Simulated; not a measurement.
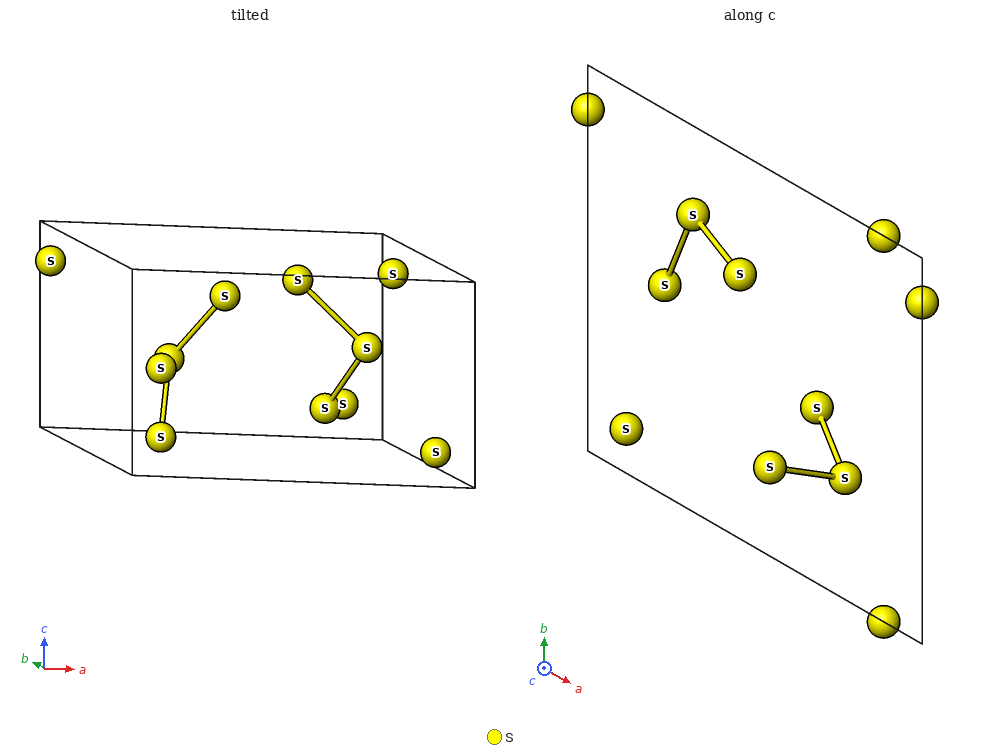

Structure drawing (ball-and-stick), viewed slightly off an axis and along the c axis. The wireframe shows the conventional unit cell. Cell: a = 7.46 Å, b = 7.46 Å, c = 4.38 Å, α = 90.00°, β = 90.00°, γ = 120.00°.

Provenance: a structure listed in the Materials Project. Earlier steps of the study may have refined or changed the cell and positions. It went into a calculation with the program.

What structure is drawn here?

The element is sulfur. The symmetry is that of P3_221 (No. 154), on a primitive hexagonal lattice. The cell holds nine atoms. Each S is bonded to two S in a bent arrangement at about 2.1 Å. The bonds build S chains along [001].

Run with DFT r2SCAN, scalar-relativistic, plane waves, PAW and these settings: a cutoff energy of 500 eV, Brillouin-zone sampling on a 6×6×6 mesh, Gaussian smearing of 0.02 eV, no spin polarisation.

Does it come out as a metal, or with a gap?

A semiconductor at this level, with a gap of 2.09 eV, indirect.

Do the forces and the stress vanish for this geometry?

No. The largest force is 0.26 eV/Å, on S. The pressure is 0.3 GPa.

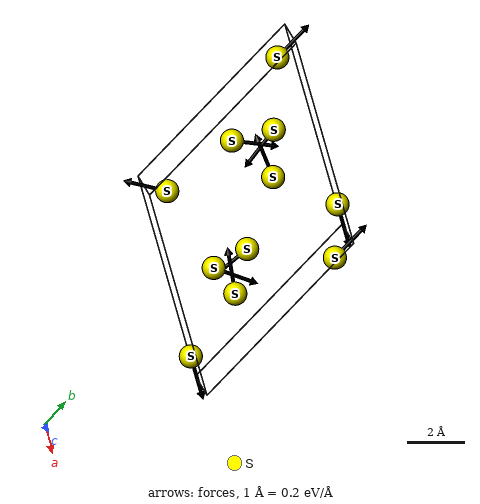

The forces as arrows. The run's cell of 9 atoms is drawn.

The r2SCAN single point behind this (9 atoms in its input) took 3.6 min on 2 threads of Arm Neoverse V1. Command: `dft run input.yaml --threads 2 --pin off --max-ram 5120MiB --backend cpu --events-out ev --progress --plain --runs-dir out`. The host was shared, and the program was a development build.
